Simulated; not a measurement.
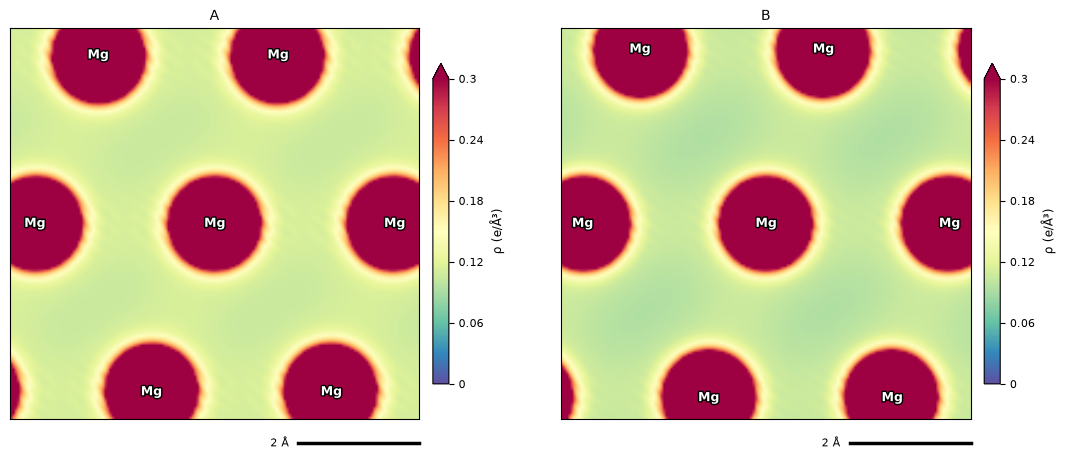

Mg. The valence charge density (pseudo) of two cells that differ in size and shape, on the (011̄) plane of each (indices in the axes of the calculation cell), at one length scale and on one colour scale; one has 20.3 and the other 21.5 Å³ an atom.

All numbers below come from an electronic-structure code, DFT PBEsol, scalar-relativistic, plane waves, PAW.

The density is the valence pseudo-density of a PAW calculation; it isn't the true density close to the nuclei.

### Which panel shows the smaller cell, and what does the compression change?

Panel A is the smaller cell, by 6 % in volume. From the larger cell to the smaller, the shortest Mg–Mg contact goes from 3.04 to 2.98 Å, and the density at its midpoint from 0.11 to 0.11 e/Å³; the pressure goes from 1.8 to 4.6 GPa.

Timing: of two timed runs behind this (PBEsol single point), the shorter took 13 s of wall time and the longer 14 s, on one thread of Arm Neoverse N1. The hosts were shared, and the program was a development build.
